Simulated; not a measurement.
# Two runs on AlN

System: AlN (P6₃mc, 4 atoms in the cell).
Method of run A: Kohn-Sham DFT of a periodic cell, RPBE with D3(BJ), built-in PAW, no spin polarisation.

The structure derives from an entry of the Crystallography Open Database. Text and figures count atoms from 1; the logs count them from 0 in places.

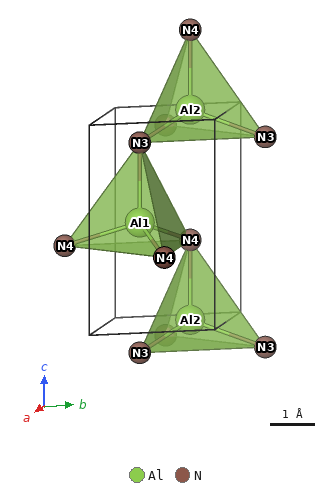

**Figure 1.** The structure as given in the input (polyhedral view of the cell of the calculation, seen slightly off an axis; polyhedra are completed across the faces of the cell; atoms are numbered from 1 in the order of the input).

Input, run A:
```yaml
crystal:
  lattice:
    - [3.0494515564, 0.0, 0.0]
    - [-1.5247257782, 2.6409025155, 0.0]
    - [0.0, 0.0, 4.8793184075]
  atoms:
    - { symbol: Al, position: [0.6666666667, 0.3333333333, 0.5] }
    - { symbol: Al, position: [0.3333333333, 0.6666666667, 0.0] }
    - { symbol: "N", position: [0.6666666667, 0.3333333333, 0.88] }
    - { symbol: "N", position: [0.3333333333, 0.6666666667, 0.38] }
hamiltonian:
  xc: rpbe
  pseudopotentials: { kind: paw }
  dispersion: d3bj
kpoints:
  mp_grid: { grid: [10, 10, 6] }
scf:
  occupations: { method: fermi_dirac, width: 0.05 }
output:
  forces: true
  stress: true
  eigenvalues: true
```

Command:
```bash
dft run input.yaml --threads 2 --pin off --max-ram 5120MiB --backend cpu --events-out ev --progress --plain --runs-dir out
```

Hardware: 2 threads of Intel Xeon (Granite Rapids), 96 GiB of memory available, shared host.

Output, shortened to warnings, some set-up lines, iterations and results (run A):
```
Basis set: ecut = 420 eV, 761 PW (Γ), exchange–correlation on 48×48×72 points (8 copies of the dense FFT grid, shifted against one another)
Symmetry: 12 space group operations
k-points: 56 of 600 (time reversal used)
Initial density: superposition of atomic densities (neutral atoms: chi_scale 0, normalization atom), corrected by the library's trained network
[...]
SCF iter   1: F=—  HF=-1861.846233 eV  |F-HF|=—  |Δ(HF+E_count)|=         —  Δρ=2.45e-3  dr2=1.25e-3  ethr=1.77e-3  ⟨swp⟩=5.6  Hψ=4403  notcnv=0
SCF iter   2: F=—  HF=-1861.846310 eV  |F-HF|=—  |Δ(HF+E_count)|=   7.80e-5  Δρ=1.26e-3  dr2=2.54e-4  ethr=7.80e-6  ⟨swp⟩=2.0  Hψ=1357  notcnv=0
SCF iter   3: F=—  HF=-1861.846356 eV  |F-HF|=—  |Δ(HF+E_count)|=   4.56e-5  Δρ=1.19e-4  dr2=5.32e-6  ethr=1.59e-6  ⟨swp⟩=2.0  Hψ=1104  notcnv=0
SCF iter   4: F=—  HF=-1861.846122 eV  |F-HF|=—  |Δ(HF+E_count)|=   2.34e-4  Δρ=1.81e-5  dr2=6.48e-8  ethr=6.25e-10  ⟨swp⟩=3.6  Hψ=3268  notcnv=0
SCF iter   5: F=-1861.846122 eV  HF=-1861.846122 eV  |F-HF|=5.89e-9  |Δ(HF+E_count)|=   1.40e-7  Δρ=4.10e-6  dr2=3.49e-9  ethr=4.05e-10  ⟨swp⟩=2.0  Hψ=1097  notcnv=0
SCF iter   6: F=-1861.846122 eV  HF=-1861.846122 eV  |F-HF|=6.98e-11  |Δ(HF+E_count)|=   6.80e-9  Δρ=3.76e-7  dr2=2.59e-11  ethr=2.18e-11  ⟨swp⟩=1.4  Hψ=2054  notcnv=0
SCF 1 converged in 6 iterations: F = -1861.846122 eV  dr2 = 2.59e-11
SCF converged after 6 iterations
Free energy (F): -1861.846122 eV
Harris-Foulkes:  -1861.846122 eV  (|F-HF|=6.98e-11)
Internal energy: -1861.846122 eV  (E = F + TS)
E sigma→0 (E₀):  -1861.846122 eV
Fermi energy:    10.346171 eV
--- Per-component energies (eV) ---
  E_band       = 40.940087
  E_kinetic    = 325.098457
  E_local      = -435.643247  (includes V_loc(G=0)·N_el)
  E_nonlocal   = 109.959613
  E_hartree    = 152.859775
  E_xc         = -206.081225
  E_vxc        = -218.274879  (∫ρ·V_xc dr)
  E_paw        = -1199.124176  (= ΣΔE_a)
  E_vpaw       = -45.919614  (= ΣTr[D̂ρ^β])
  E_aug_tail   = 0.000197  (compensation charges beyond the density's cutoff)
  E_ewald      = -603.993120
  E_disp       = -4.851292  (pairwise vdW)
  E_core_change = -0.071104  (= ΣΔE_core)
  E_smearing   = -0.000000  (= −TS)
  E_closure    = 0.000000  (closes the sum)
  Σ components = -1861.846122   (vs F -1861.846122, Δ=0.00e0)
--- Forces (eV/Å), atoms counted from 1 ---
  atom   1  Al    -0.00000000    -0.00000000    -0.20128225
  atom   2  Al    -0.00000000     0.00000000    -0.20128225
  atom   3  N      0.00000000     0.00000000     0.20125231
  atom   4  N      0.00000000    -0.00000000     0.20125231
  max |Σ_I F_I| component: 5.99e-5 eV/Å
--- Stress (GPa, compression-positive) ---
       -1.588287       0.000000       0.000000
        0.000000      -1.588287       0.000000
        0.000000       0.000000      -0.788046
  P = ⅓ Tr σ = -1.3215 GPa (-13.215 kbar)
```

For run B the input was changed thus:
```diff
-    - [3.0494515564, 0.0, 0.0]
-    - [-1.5247257782, 2.6409025155, 0.0]
-    - [0.0, 0.0, 4.8793184075]
+    - [3.1539652241, 0.0, 0.0]
+    - [-1.576982612, 2.7314140067, 0.0]
+    - [0.0, 0.0, 5.0465469904]
```

How does run B compare with run A?

With the same functional and potentials, run B lies 74.7 meV per atom higher. The gap on the mesh goes from 4.79 to 3.91 eV. The pressure goes from −1.32 to −19.95 GPa. The largest force goes from 0.201 to 0.124 eV/Å. The volume per atom goes from 9.82 to 10.87 Å³. The number of SCF iterations is the same. The plane waves at Γ go from 761 to 845.

Output, shortened to warnings, some set-up lines, iterations and results (run B):
```
Basis set: ecut = 420 eV, 845 PW (Γ), exchange–correlation on 48×48×72 points (8 copies of the dense FFT grid, shifted against one another)
Symmetry: 12 space group operations
k-points: 56 of 600 (time reversal used)
Initial density: superposition of atomic densities (neutral atoms: chi_scale 0, normalization atom), corrected by the library's trained network
[...]
SCF iter   1: F=—  HF=-1861.547957 eV  |F-HF|=—  |Δ(HF+E_count)|=         —  Δρ=2.58e-3  dr2=2.12e-3  ethr=1.77e-3  ⟨swp⟩=5.5  Hψ=4335  notcnv=0
SCF iter   2: F=—  HF=-1861.547696 eV  |F-HF|=—  |Δ(HF+E_count)|=   2.61e-4  Δρ=1.30e-3  dr2=3.52e-4  ethr=1.32e-5  ⟨swp⟩=2.1  Hψ=1458  notcnv=0
SCF iter   3: F=—  HF=-1861.547680 eV  |F-HF|=—  |Δ(HF+E_count)|=   1.62e-5  Δρ=1.53e-4  dr2=1.05e-5  ethr=2.20e-6  ⟨swp⟩=2.0  Hψ=1051  notcnv=0
SCF iter   4: F=—  HF=-1861.547342 eV  |F-HF|=—  |Δ(HF+E_count)|=   3.38e-4  Δρ=1.87e-5  dr2=8.27e-8  ethr=6.25e-10  ⟨swp⟩=3.8  Hψ=3458  notcnv=0
SCF iter   5: F=-1861.547342 eV  HF=-1861.547342 eV  |F-HF|=6.20e-9  |Δ(HF+E_count)|=   2.23e-7  Δρ=4.05e-6  dr2=4.45e-9  ethr=5.17e-10  ⟨swp⟩=2.0  Hψ=1110  notcnv=0
SCF iter   6: F=-1861.547342 eV  HF=-1861.547342 eV  |F-HF|=1.03e-10  |Δ(HF+E_count)|=   7.45e-9  Δρ=4.26e-7  dr2=3.76e-11  ethr=2.78e-11  ⟨swp⟩=1.6  Hψ=2049  notcnv=0
SCF 1 converged in 6 iterations: F = -1861.547342 eV  dr2 = 3.76e-11
SCF converged after 6 iterations
Free energy (F): -1861.547342 eV
Harris-Foulkes:  -1861.547342 eV  (|F-HF|=1.03e-10)
Internal energy: -1861.547342 eV  (E = F + TS)
E sigma→0 (E₀):  -1861.547342 eV
Fermi energy:    8.821743 eV
--- Per-component energies (eV) ---
  E_band       = 26.899900
  E_kinetic    = 315.990615
  E_local      = -454.202289  (includes V_loc(G=0)·N_el)
  E_nonlocal   = 108.031321
  E_hartree    = 158.214714
  E_xc         = -203.495396
  E_vxc        = -214.871559  (∫ρ·V_xc dr)
  E_paw        = -1197.745640  (= ΣΔE_a)
  E_vpaw       = -44.477836  (= ΣTr[D̂ρ^β])
  E_aug_tail   = 0.000199  (compensation charges beyond the density's cutoff)
  E_ewald      = -583.978462
  E_disp       = -4.291300  (pairwise vdW)
  E_core_change = -0.071104  (= ΣΔE_core)
  E_smearing   = -0.000000  (= −TS)
  E_closure    = 0.000000  (closes the sum)
  Σ components = -1861.547342   (vs F -1861.547342, Δ=0.00e0)
--- Forces (eV/Å), atoms counted from 1 ---
  atom   1  Al     0.00000000     0.00000000    -0.12410169
  atom   2  Al    -0.00000000    -0.00000000    -0.12410169
  atom   3  N      0.00000000    -0.00000000     0.12408842
  atom   4  N      0.00000000     0.00000000     0.12408842
  max |Σ_I F_I| component: 2.66e-5 eV/Å
--- Stress (GPa, compression-positive) ---
      -20.394710       0.000000      -0.000000
        0.000000     -20.394710      -0.000000
       -0.000000      -0.000000     -19.068149
  P = ⅓ Tr σ = -19.9525 GPa (-199.525 kbar)
```

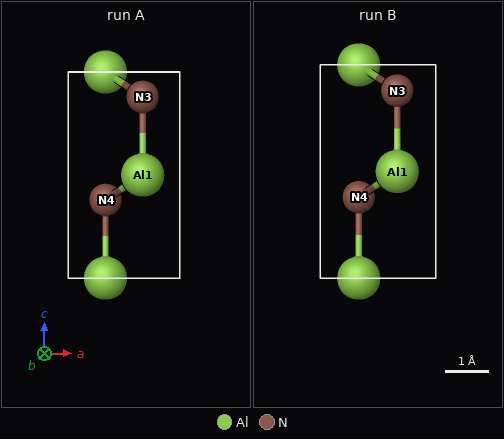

**Figure 2.** The two input geometries at one scale (ball-and-stick view of the cell of the calculation, along the b axis). No atom moves by more than 0.005 Å relative to the cell. The drawn cell changes as follows: a = b 3.049 → 3.154 Å (+3.4 %), c 4.879 → 5.047 Å (+3.4 %); the volume changes by +10.6 %. Among the contacts that change: Al–N 1.855 → 1.919 Å.

The two runs side by side:

| quantity | run A | run B |
| --- | --- | --- |
| outcome | converged | converged |
| free energy per atom (eV) | −465.4615 | −465.3868 |
| gap on the mesh (eV) | 4.79 | 3.91 |
| pressure (GPa) | −1.32 | −19.95 |
| volume per atom (Å³) | 9.82 | 10.87 |
| largest force (eV/Å) | 0.201 | 0.124 |
| SCF iterations | 6 | 6 |
| irreducible k-points | 56 | 56 |
| plane waves at Γ | 761 | 845 |
| wall time (shared host) | 0.79 s | 0.86 s |

For both runs: Points of doubt noted for this run: forces on files of another functional. For run B: The cell is under a tension of 20.0 GPa at this level, so it is not at its volume of zero pressure.
